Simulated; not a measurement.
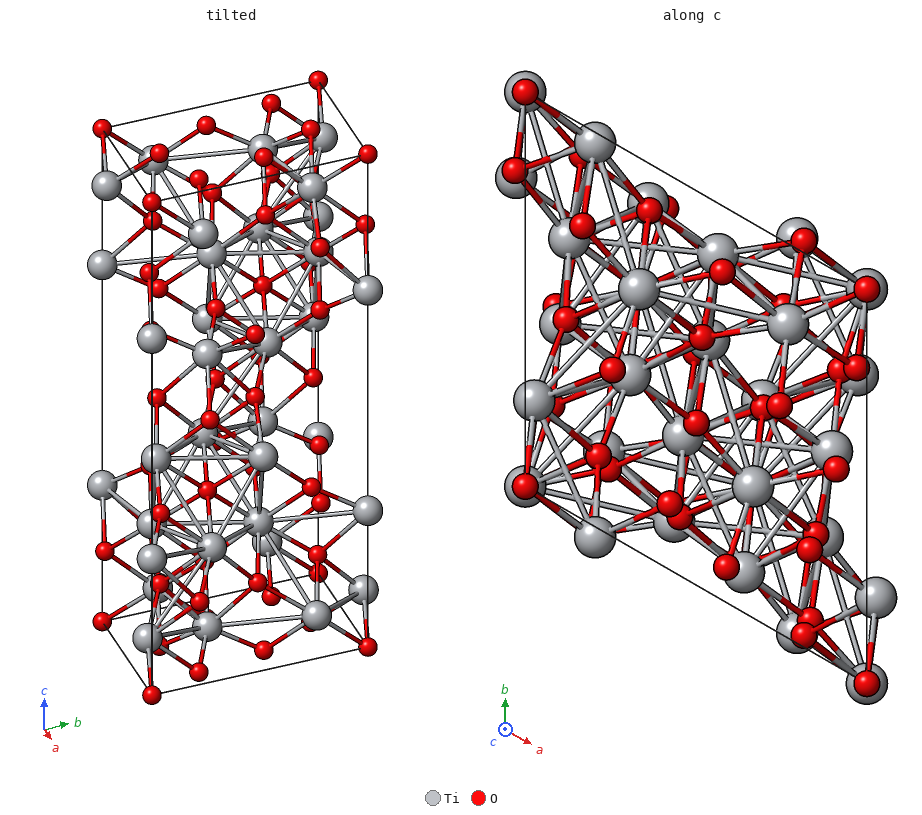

Crystal structure, ball-and-stick style, seen slightly off an axis and along the c axis. The conventional unit cell is drawn as a box. Cell: a = 7.685 Å, b = 7.685 Å, c = 13.908 Å, α = 90.00°, β = 90.00°, γ = 120.00°.

Caption:

The structure is one of Ti8O13. The space group is R-3 (No. 148); the lattice is rhombohedral (trigonal R). One cell contains 24 Ti, 39 O, 63 atoms in all. Taking every contact within bonding distance, one finds Ti 9 to 12 (mean 11.2) and O 3 to 6 (mean 3.7). Some metal-metal contacts may not be counted.

Starting structure: a structure listed in the Materials Project. Earlier steps of the study, as a rule a relaxation of our own, may have changed the cell and positions, so they can lie some per cent off the listed ones. A calculation with the program used it as input.

Cost: the PBEsol single point behind this (21 atoms in its input) took 78 s of wall time on 4 threads of virtual AMD Turin (Zen 5), with a peak memory of 2.7 GiB. The host was shared, so the time is rough. The program was a development build.
